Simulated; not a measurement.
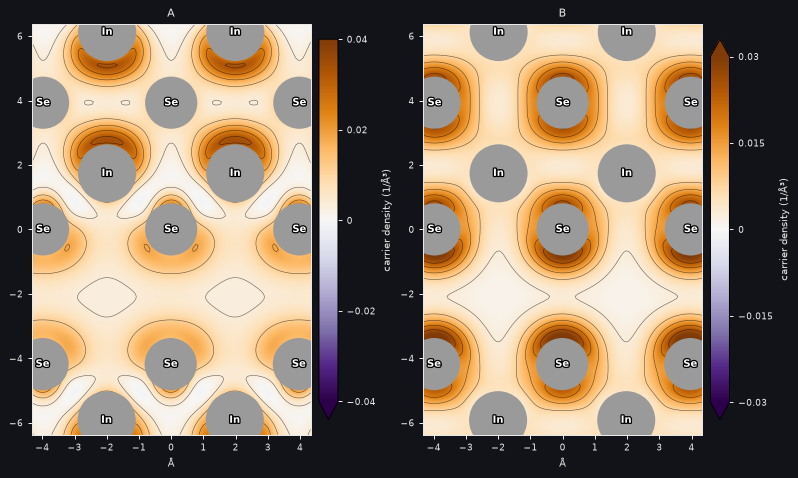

In2Se3, doped once with holes and once with electrons (0.5 e in the calculation's cell of 5 atoms, uniform background, atoms fixed). Each panel shows the carrier's density (positive where it sits) on the (101) plane of the conventional cell; grey discs cover the cores. Cores are masked to 0.9 Å (In) and 0.8 Å (Se). This is very heavy doping.

Space group P-1. The cell comes from a database of computed structures, not from a measurement.

Level of theory: DFT PBE, scalar-relativistic, plane waves, PAW.

> Tell the hole from the electron.

A is the electron: outside the cores it is densest 1.1 Å from an indium nucleus; it divides as Se about 70 % and In about 30 %. B is the hole: outside the cores it is densest at the edge of the masked core of Se; it divides as Se about 85 % and In about 15 %. Shares are sums over atomic cells sized by the Bader volumes, which fill 25 % (In) and 75 % (Se) of the cell, so only an excess over these marks a preference; they are shares of the net change, screening included, and the band-edge orbitals themselves can be more concentrated.

Run times: 58 s (electron) and 60 s (hole), on 2 threads of Arm Neoverse V1, on a shared host.
